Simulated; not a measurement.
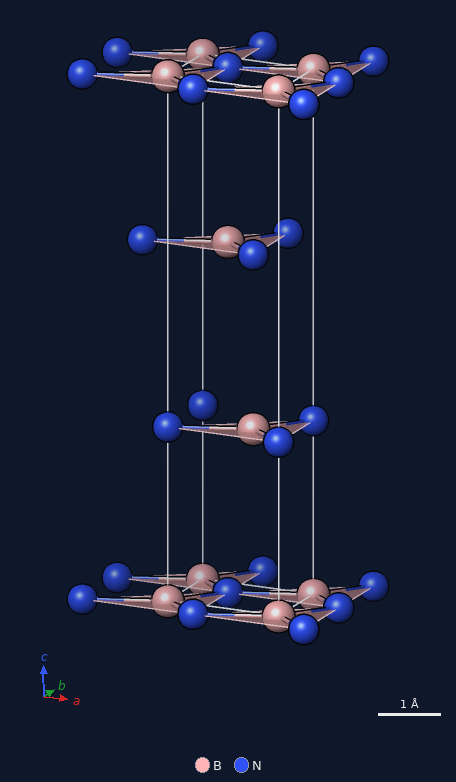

Fig. 1: The structure (polyhedral view of the cell 3 times as large as that of the calculation, set on its symmetry axes, seen slightly off an axis; polyhedra are completed across the faces of the cell).

**Run report: BN, phonon calculation**

System: BN (R3m, 2 atoms in the cell).
Method: DFT PBEsol, scalar-relativistic, plane waves, PAW, no spin polarisation.

The structure derives from a Materials Project entry. It belongs to a series of runs on one base structure; here: zone-centre phonons at 8 GPa.

What the program printed
```
Warning: 4 symmetry operations that the atoms keep within the bar at which the run's group was sought (crystal.symmetry.tolerance 1.0e-5, or twice it) were not taken beside the 2 unitary ones that the detection took (of a slab, those that keep its plane). If the more symmetric cell is meant, write the vectors of crystal.lattice to more decimals, or, with the positions in fractional coordinates, give it by lengths and angles (which lays the cell in the standard orientation, to which the deck's other Cartesian keys then refer), with the lengths that are meant to be equal typed equal, the angles likewise, and each angle that the symmetry fixes typed at its exact value (of a frozen-density pass: in the run whose state it reads). The detection then takes those 4 too, where the atoms keep them as a group. The lattice (crystal.lattice as typed, or as saved on a frozen-density pass laid at its state's geometry) misses each of them by more than the tolerance, the farthest off changing a squared length by the fraction 1.5e-5. The run does not impose them: its cell is that one, or, where this deck is also told that its lattice was moved onto its group, that cell laid onto the operations that were taken. If the cell is strained on purpose, what lies past the tolerance is rightly left out.
Warning: crystal.symmetry: narrowed to the stabiliser of the run's FFT grids — unitary ops 2 → 1. A phonons.method: dfpt run fills in the rows of the dynamical matrix that it does not solve by its symmetry operations, which is exact only for operations that map its FFT grids onto themselves: filled in by any other, the frequencies could depend on the order in which like atoms are typed, or, by more than the grids' own error, on where the crystal sits among the grids' points. Excluded: 1 operation. The run can therefore solve more perturbations, solve them on more k-points, or both, and cost more. What has been solved is averaged at the end over the group as it would stand without this narrowing, so modes that an excluded operation of that group ties stay degenerate at the zone centre, at a listed wavevector and on phonons.qmesh. The frequencies solved at two wavevectors that only an excluded operation relates can part slightly; on phonons.qmesh the dispersion is of the mean of their matrices. Only the identity is left: no response is filled in by a spatial operation; time reversal, which moves no point of a grid, still pairs q with -q. The dense grid has 18×18×24 points. For the translation: 1 operation, by (0.988614, 0.988614, 0) in fractions of the vectors along which the grid is laid, which is no whole number of grid spacings to 0.0001 of a spacing. Where that is a fraction whose denominator has no prime factor over 5 and divides a length that a grid can have (4096 at the most), another basis.ecutrho_ratio of 4 or more, another basis.ecutwfc, or accuracy: high, or medium where the input is at high, can give a grid that fits it (a half needs an even number of points, a quarter a multiple of four); the run can then solve fewer perturbations, or solve them on fewer k-points, but it stands on another grid, and a grid that fits is not thereby better converged. Where it is not, no grid fits. A small offset from such a fraction is changed by typing the atoms to more digits, or about another origin; another origin leaves a centring's translation as it is, and the part of a screw's or a glide's along its axis or plane. For the rotation: 1 operation (an operation can fail by both), which mix axes that have unlike numbers of points; another cutoff seldom mends that. The grid is laid along the cell's vectors as typed: typing the cell on vectors that the crystal's rotations map onto one another may mend it. phonons.method: fd is no sure way round: it reduces its displacements by the same operations, its group is not narrowed and it draws no notice of that. dft run --dry-run shows the grid and draws this notice; the count of symmetry operations that it prints for the crystal is that of the run's own SCF. More: phonons.method in the input reference, under Limitations
Engine: dft, x86_64-unknown-linux-gnu
Pseudopotentials: kind: paw
Pseudopotential: B, paw, valence charge 3, recommended cutoff 420 eV (normal), B.paw
Pseudopotential: N, paw, valence charge 5, recommended cutoff 420 eV (normal), N.paw
Functional definition: PBEsol
  exchange = pbesol_x
  correlation = pbesol_c
Crystal: 2 atoms, lattice volume = 15.542 Å³
Basis set: ecut = 420 eV, 285 PW (Γ), exchange–correlation on 36×36×48 points (8 copies of the dense FFT grid, shifted against one another)
Bands: 8, of which v1, the nominal top of the filled ones, is band 4 counted from 1 (3 counted from 0)
Symmetry: 2 space group operations
k-points: 868 of 1728 (irreducible under 1 space group operation, time reversal used)
Non-local potential: B, projectors of the file, l = 0: 2, l = 1: 2, l = 2: 1
Non-local potential: N, projectors of the file, l = 0: 2, l = 1: 2, l = 2: 1
PAW form: soft (Blöchl's): semilocal exchange-correlation on the pseudo side does not see the compensation charge
PAW frozen core: B, regenerated for the run's functional, and the local potential with it (the file was generated under x = pbe(κ = 0.804, μ = 0.2195149727645171), c = pbe(β = 0.06672455060314922))
PAW frozen core: N, regenerated for the run's functional, and the local potential with it (the file was generated under x = pbe(κ = 0.804, μ = 0.2195149727645171), c = pbe(β = 0.06672455060314922))
PAW one-centre angular grid: B, 110 points (default); XC on 64 Gauss nodes
PAW one-centre angular grid: N, 110 points (default); XC on 64 Gauss nodes
Initial density: superposition of atomic densities (neutral atoms: chi_scale 0, normalization atom), corrected by the library's trained network
Initial wavefunctions: pseudopotential atomic-orbital guess
Functional: x = pbesol(κ = 0.804, μ = 0.12345679012345678), c = pbesol(β = 0.046)
SCF iter   1: F=—  HF=-533.725693 eV  |F-HF|=—  |Δ(HF+E_count)|=         —  Δρ=9.10e-3  dr2=1.07e-2  ethr=1.77e-3  ⟨swp⟩=4.0  Hψ=38784  notcnv=0  defer=1622
preconditioner: auto → none  [insulator: Δε(μ)=3.639 eV  Ē_g=19.146 eV  n_scr=2 (ndim 8)  ℏωp=26.6 eV  f_vac=0.000  ε∞_Penn≈2.9]
SCF iter   2: F=—  HF=-533.723531 eV  |F-HF|=—  |Δ(HF+E_count)|=   2.16e-3  Δρ=2.98e-3  dr2=9.50e-4  ethr=1.33e-4  ⟨swp⟩=2.7  Hψ=17240  notcnv=0  defer=1729
SCF iter   3: F=—  HF=-533.723354 eV  |F-HF|=—  |Δ(HF+E_count)|=   1.77e-4  Δρ=1.01e-3  dr2=8.77e-5  ethr=1.19e-5  ⟨swp⟩=2.5  Hψ=11636  notcnv=0  defer=1730
SCF iter   4: F=—  HF=-533.723406 eV  |F-HF|=—  |Δ(HF+E_count)|=   5.17e-5  Δρ=1.45e-4  dr2=1.49e-6  ethr=1.10e-6  ⟨swp⟩=2.8  Hψ=11421  notcnv=0  defer=1622
SCF iter   5: F=—  HF=-533.723408 eV  |F-HF|=—  |Δ(HF+E_count)|=   2.01e-6  Δρ=1.99e-5  dr2=2.10e-8  ethr=1.86e-8  ⟨swp⟩=2.9  Hψ=10398  notcnv=0
SCF iter   6: F=—  HF=-533.723408 eV  |F-HF|=—  |Δ(HF+E_count)|=   5.41e-8  Δρ=1.49e-6  dr2=2.50e-10  ethr=2.62e-10  ⟨swp⟩=2.1  Hψ=9872  notcnv=0
SCF iter   7: F=-533.723408 eV  HF=-533.723408 eV  |F-HF|=1.75e-11  |Δ(HF+E_count)|=  1.08e-10  Δρ=4.01e-7  dr2=8.10e-12  ethr=1.25e-12  ⟨swp⟩=7.1  Hψ=36623  notcnv=0
SCF 1 converged in 7 iterations: F = -533.723408 eV  dr2 = 8.10e-12
  greatest PAW one-centre occupation: 0.798 electrons in one spin orbital (limit 2), on the N atom at site 1 (counted from 0), in its partial waves of l = 0
NSCF: frozen V_eff on 6 k-points
DFPT response loops at Γ: preconditioner auto → none (the input reference at scf.mixing.eps_inf says where Resta's filter doesn't serve); β = 0.50; Broyden in place of MSR1
SCF converged after 7 iterations
Free energy (F): -533.723408 eV
Harris-Foulkes:  -533.723408 eV  (|F-HF|=1.75e-11)
Internal energy: -533.723408 eV  (E = F + TS)
E sigma→0 (E₀):  -533.723408 eV
Fermi energy:    6.436872 eV
--- Per-component energies (eV) ---
  E_band       = -6.700293
  E_kinetic    = 184.182689
  E_local      = -283.615807  (includes V_loc(G=0)·N_el)
  E_nonlocal   = 58.247901
  E_hartree    = 85.959736
  E_xc         = -91.699337
  E_vxc        = -114.316898  (∫ρ·V_xc dr)
  E_paw        = -199.056050  (= ΣΔE_a)
  E_vpaw       = -23.117744  (= ΣTr[D̂ρ^β])
  E_aug_tail   = 0.000098  (compensation charges beyond the density's cutoff)
  E_ewald      = -287.785446
  E_core_change = 0.042810  (= ΣΔE_core)
  E_smearing   = -0.000000  (= −TS)
  E_closure    = 0.000000  (closes the sum)
  Σ components = -533.723408   (vs F -533.723408, Δ=0.00e0)
--- Band table (eV; the first three rows and the last of 868) ---
  k-point 0: bands = ["-11.7892", "3.1319", "5.1026", "5.1026", "12.5039", "18.1538", "18.1538", "19.7446"]
  k-point 1: bands = ["-11.7437", "2.7708", "5.0971", "5.0971", "12.9850", "18.1401", "18.1401", "19.7365"]
  k-point 2: bands = ["-11.6151", "1.9059", "5.0835", "5.0835", "14.1771", "18.1027", "18.1027", "19.7124"]
  k-point 867: bands = ["-8.1179", "-2.4899", "2.0892", "4.7471", "10.1641", "16.1174", "21.7930", "26.3138"]
--- Phonons (Γ-DFPT): 6 representative perturbations + reference, on 868 of 1728 k-points (Σ response iterations 18) ---
  ASR residual: 1.272e-4 → 0.000e0 eV/Å²; symmetrization residual: 3.723e-7 eV/Å²
  The last average, over the group as it would stand without the narrowing to the FFT grids, took up to 3.127e-5 eV/Å² of the zone centre's force constants
  ASR residual per site (eV/Å²): 6.68e-5 1.27e-4
  Γ frequencies (cm⁻¹): 0.00 0.00 0.00 701.36 1396.28 1396.29
  ε∞ (high-frequency dielectric tensor):
        5.287444     0.008752    -0.167683
        0.008752     5.297478     0.097161
       -0.167686     0.097163     3.441625
  ε⁰ (static dielectric tensor: ions relaxed, cell fixed):
        7.191967     0.012717    -0.243813
        0.012717     7.206546     0.141274
       -0.243816     0.141275     4.508216
  ε⁰ − ε∞ (ionic part):
        1.904523     0.003965    -0.076130
        0.003965     1.909068     0.044112
       -0.076130     0.044112     1.066590
  softest optical mode at Γ: 701.36 cm⁻¹; the repairs (sum rule, projections) moved no ω² at Γ by more than (2.70 cm⁻¹)²
  Born effective charges Z* (e; rows j = field, columns β = displacement):
    site 0:
         2.66627    0.00781   -0.14964
         0.00781    2.67522    0.08670
        -0.14964    0.08671    1.01920
    site 1:
        -2.66627   -0.00781    0.14964
        -0.00781   -2.67522   -0.08670
         0.14964   -0.08671   -1.01920
  Z* charge neutrality: 2.277e-5 e pre-enforcement
  k-mesh period / interband length: 29.9 Å / 1.40 Å = 21.40 at k = (-0.5000, -0.5000, -0.5000), direct gap 5.417 eV — 14 or more, which is no proof of convergence
  optical modes at Γ without the LO–TO term, one row a degenerate level:
      ω (cm⁻¹)  modes    IR ((D/Å)²/amu)
        701.36      1             3.7902
       1396.28      1            27.1538
       1396.29      1            27.1537
  optical modes at Γ + LO–TO along q̂ = [1.0000, 0.0000, 0.0000]:
      ω (cm⁻¹)  modes    IR ((D/Å)²/amu)
        701.74      1             3.7930
       1396.29      1            27.1537
       1627.57      1            27.1510
  optical modes at Γ + LO–TO along q̂ = [0.0000, 1.0000, 0.0000]:
      ω (cm⁻¹)  modes    IR ((D/Å)²/amu)
        701.49      1             3.7912
       1396.28      1            27.1538
       1628.26      1            27.1528
  optical modes at Γ + LO–TO along q̂ = [0.0000, 0.0000, 1.0000]:
      ω (cm⁻¹)  modes    IR ((D/Å)²/amu)
        800.07      1             3.8135
       1396.29      1            27.1537
       1400.91      1            27.1306
```

File optical_modes.tsv
```
# format = dft-optical-modes/1
# cell_volume_ang3 = 1.5541585858606327e1
# eps_inf = 5.287444180326526e0 8.752464738880927e-3 -1.6768341080428978e-1 8.752464695247214e-3 5.297477910945361e0 9.716143327229623e-2 -1.676862691662332e-1 9.716308998801158e-2 3.4416254098555568e0
# One row of degenerate optical modes each, rigid motions of the cell and of its bodies left out; wavenumber_inv_cm is that of the modes' mean omega^2, negative where that is. nan stands for what is not given.
# A row whose q is 0 0 0 is without the LO-TO term; the others hold that term of the approach to the zone centre along q, a Cartesian unit vector.
# oscillator_strength: the sum of Re conj(p) p^T over the row's modes, p that of Z* e/sqrt(mass) over the atoms, about the cell's centre of mass, e the mode's unit eigenvector; ir_intensity: its trace, 23.0708 in its unit to 1 in that of the other. The rows at q 0 0 0 hold the undamped dielectric function at nu cm^-1, of a cell of V A^3: eps_inf + (4.92064e7/V) sum oscillator_strength/(nu_row |nu_row| - nu^2). That is of the vibrations: a cell of net charge Q e and mass M amu holds -(4.92064e7/V) Q^2/(M nu^2) besides, of its free fall, and where the turns of a body are left out the sum lacks their strength.
# q_x	q_y	q_z	wavenumber_inv_cm	degeneracy	ir_intensity[(D/angstrom)^2/amu]	oscillator_strength_xx[e^2/amu]	oscillator_strength_xy[e^2/amu]	oscillator_strength_xz[e^2/amu]	oscillator_strength_yy[e^2/amu]	oscillator_strength_yz[e^2/amu]	oscillator_strength_zz[e^2/amu]
0e0	0e0	0e0	7.013599512043556e2	1	3.7902493413529825e0	1.3197575085842712e-3	-7.647121005478214e-4	1.4645601720901038e-2	4.4310003384755945e-4	-8.486156572650318e-3	1.6252504598162948e-1
0e0	0e0	0e0	1.3962821111553387e3	1	2.715384293789007e1	8.715575516593395e-1	-5.051591432931649e-1	-1.0491682812922012e-1	2.927927818040721e-1	6.081032160628761e-2	1.2629734896725175e-2
0e0	0e0	0e0	1.3962865327094228e3	1	2.7153666155358923e1	2.959653801568899e-1	5.106344868764516e-1	-7.794945798702183e-6	8.810070253803196e-1	-1.3448762642576868e-5	2.0529826823831757e-10
1e0	0e0	0e0	7.017405703523912e2	1	3.7930255176705923e0	6.026313403996413e-4	-5.180697076575883e-4	9.921995525739006e-3	4.4537381977915254e-4	-8.529734477451293e-3	1.6336023139370645e-1
1e0	0e0	0e0	1.3962854118383912e3	1	2.71537109706544e1	6.89198783049238e-11	-8.994240642226605e-6	-4.696425393828466e-7	1.1737740506790977e0	6.128969056426686e-2	3.200297508102405e-3
1e0	0e0	0e0	1.6275669092387288e3	1	2.7151021946277012e1	1.168240057915495e0	5.23769543103854e-3	-1.002005472373175e-1	2.348271936272399e-5	-4.4923981582081844e-4	8.59425218184408e-3
0e0	1e0	0e0	7.014873894190567e2	1	3.791180548997689e0	1.3220221112029442e-3	-5.166692020394748e-4	1.4670750233862167e-2	2.0192329770733192e-4	-5.733583994107952e-3	1.6280432119892635e-1
0e0	1e0	0e0	1.396283214055128e3	1	2.7153798842394412e1	1.167497313722778e0	-8.915062681311715e-6	-1.0520864523601953e-1	6.80758248242008e-11	8.033780085576415e-7	9.480843255307835e-3
0e0	1e0	0e0	1.628262053876761e3	1	2.7152779043209897e1	2.3353490832981784e-5	5.236215747459541e-3	2.5887364803954354e-4	1.1740409838524573e0	5.804349688709401e-2	2.8696166294186905e-3
0e0	0e0	1e0	8.000658208503592e2	1	3.8134791656602998e0	4.3231626172006874e-3	-2.504986528417716e-3	2.6260837700647178e-2	1.4514738544851153e-3	-1.521641688965213e-2	1.595201610033996e-1
0e0	0e0	1e0	1.3962865327093511e3	1	2.7153666155361815e1	2.9583575882464186e-1	5.105602105228965e-1	8.28998985066234e-9	8.811366469179911e-1	1.43070566594206e-8	2.3230434345437275e-16
0e0	0e0	1e0	1.4009059004576777e3	1	2.713061311357988e1	8.686837678829712e-1	-5.0334459251174e-1	-1.1653986734475483e-1	2.91654786445764e-1	6.752711885359007e-2	1.5634620080253132e-2
```

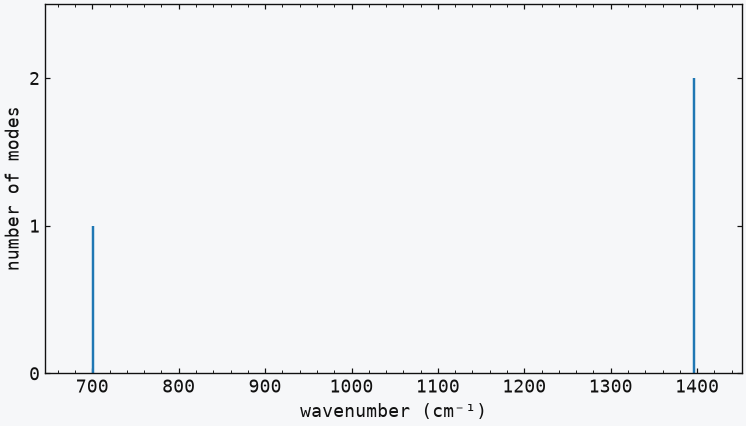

Fig. 2: Optical phonons at the zone centre (no LO–TO term); neighbouring modes closer than 3 cm⁻¹ are counted in one stick. 3 modes from 701 to 1396 cm⁻¹, none imaginary.

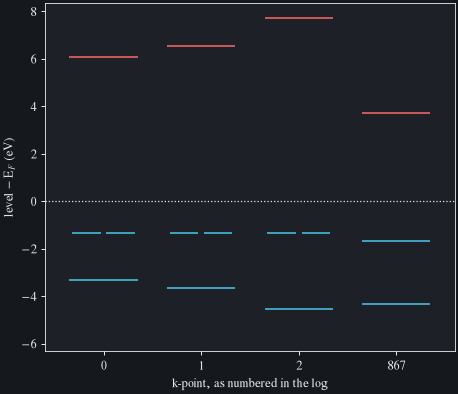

Fig. 3: Kohn–Sham levels near the Fermi level (dotted) at the few k-points that the log prints; levels within 0.02 eV of each other stand side by side. Among these points the highest filled and lowest empty levels are 5.06 eV apart; the gap on the full mesh, 3.73 eV, has an edge at a point that isn't printed.

The run was set up as follows.

Input file
```yaml
crystal:
  lattice:
    - [2.4790569189, 0.0016111257, -0.2233094337]
    - [-1.2308722429, 2.151904739, 0.2232765598]
    - [-0.9827808488, -0.8688158106, 2.9554175412]
  atoms:
    - { symbol: B, position: [0.9921794397, 0.9919944635, -0.0044400968] }
    - { symbol: "N", position: [0.6559695603, 0.3238895365, 0.9912450968] }
basis:
  ecutwfc: 420
kpoints:
  mp_grid: { grid: [12, 12, 12] }
hamiltonian:
  xc: pbesol
scf:
  occupations: { method: fixed }
output:
  eigenvalues: true
phonons:
  method: dfpt
  dielectric: true
  rigid_motions: translations
  eigenvectors: true
```

Launched with:
```bash
dft run input.yaml --threads 1 --pin off --max-ram 3072MiB --backend cpu --events-out ev --progress --plain --runs-dir out
```

Summary

| quantity | value |
| --- | --- |
| outcome | converged |
| space group (tolerance 0.01 Å) | R3m (160) |
| electrons treated | 8 |
| free energy | −533.7234 eV |
| Fermi energy | 6.437 eV |
| gap on the k-point mesh | 3.73 eV |
| ε∞ (xx, yy, zz) | 5.29, 5.30, 3.44 |
| Born charges (mean of the diagonal) | B1 (2.12 e); N2 (−2.12 e) |
| hardware | 1 thread of Intel Xeon (Granite Rapids), 192 GiB of memory available, shared host |
| wall time | 42 s |
| peak memory | 0.68 GiB |

Notes

Notes on the run: near-symmetries of the structure were not used.
